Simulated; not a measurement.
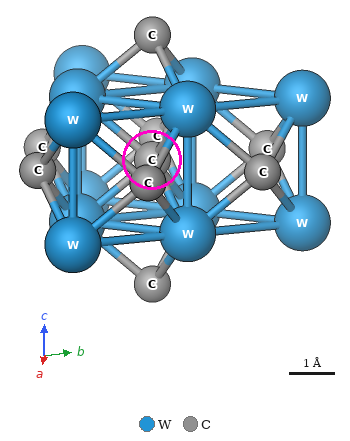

Perfect WC. Style: ball-and-stick. Shown: the atoms within 3.8 Å of one point, from a free direction.

The calculation used DFT PBE, scalar-relativistic, plane waves, PAW. Settings: plane-wave cutoff 420 eV; k-point mesh 1 × 1 × 1; occupations gaussian; smearing width 0.1 eV; no spin polarisation. The cell is small and the k-mesh coarse, so the numbers are rough. The axes drawn are those of the host's conventional cell.

A carbon atom is replaced by boron at the ringed place, in charge state 0. The supercell has 16 sites, and the atoms are relaxed at the host's cell.

> Predict the relaxed surroundings of the defect.

In the host the C atom has 6 W at 2.21 Å; the B atom ends with 6 W at 2.23 Å. Of the host's atoms, a carbon atom moves furthest from its site, by 0.09 Å. Relaxing the atoms from the host's sites lowers the energy by 0.25 eV. At a tolerance of 0.02 Å the relaxed supercell has space group P-6m2.

The relaxed defect, seen from the same direction:

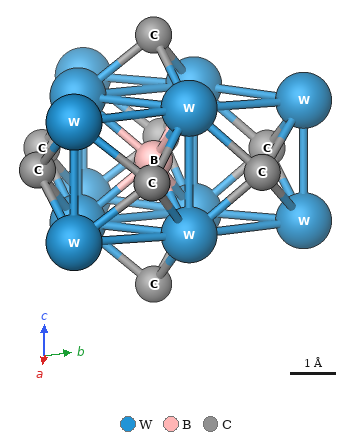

Wall-clock times with 16 atoms in the input, where recorded: PBE single point, 0.98 s; PBE relaxation, 5.8 s. They ran on 4 threads of Intel Xeon at 2.7 GHz. Each time covers all that its run computed. The machines were shared, so the times are rough. The program was a development build.
